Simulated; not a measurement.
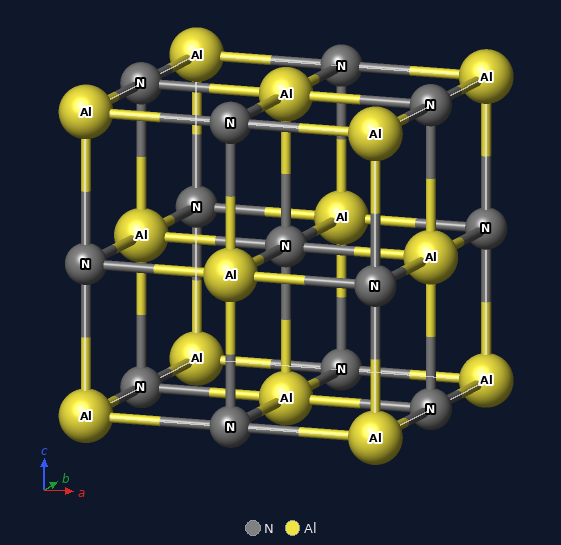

Ball-and-stick drawing of the structure, looking slightly off an axis. Lines trace the edges of the conventional unit cell. Cell: a = 4.01 Å, b = 4.01 Å, c = 4.01 Å, α = 90.00°, β = 90.00°, γ = 90.00°.

Provenance: a structure as deposited in the Crystallography Open Database, scaled to 103.9 % of the listed volume; not relaxed. A calculation with the program used it as input.

Question: Characterise what is shown.

Answer: Chemical formula AlN. The lattice is face-centred cubic and the space group Fm-3m (No. 225). The structure is of the kind named rock salt (NaCl type). Cell content 4 Al, 4 N; Z = 4. Each N atom is coordinated by six Al in an octahedral arrangement at about 2.0 Å. Al is coordinated by six N in an octahedral arrangement at about 2.0 Å. The bonds build a three-dimensional framework.

Calculation details: unnamed code, DFT, PAW plane waves, PBE, spin-orbit; a basis cut at 420 eV, k-points about 0.23 Å⁻¹ apart, Fermi-Dirac smearing of 0.12 eV, no moments seeded, so the run stays non-magnetic, spinor wavefunctions.

Question: What does the calculation say: metal or gapped?

Answer: An insulator at this level, with a gap of 4.88 eV on the k-mesh.

Question: How charged are the atoms, by the Bader scheme?

Answer: Al +2.50 e; N -2.50 e.

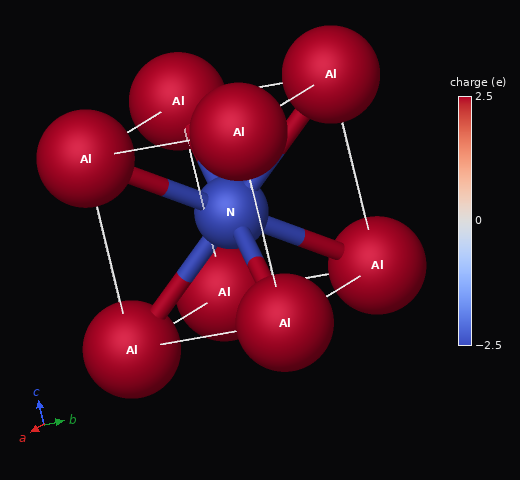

The atoms coloured by those charges. The run's cell of 2 atoms is drawn, so axes and origin can differ from the first picture.

Question: Do the forces and the stress vanish for this geometry?

Answer: No. All forces vanish to within 0.01 eV/Å. The pressure is 13.0 GPa, so the cell would expand.

Run time: the run behind this (2 atoms in its input) took 7.2 s of wall time on 2 threads of Arm Neoverse V2, with a peak memory of 0.32 GiB. Command: `dft run input.yaml --threads 2 --pin off --max-ram 5120MiB --backend cpu --events-out ev --progress --plain --runs-dir out`. The host was shared, so the time is rough. The program was a development build.
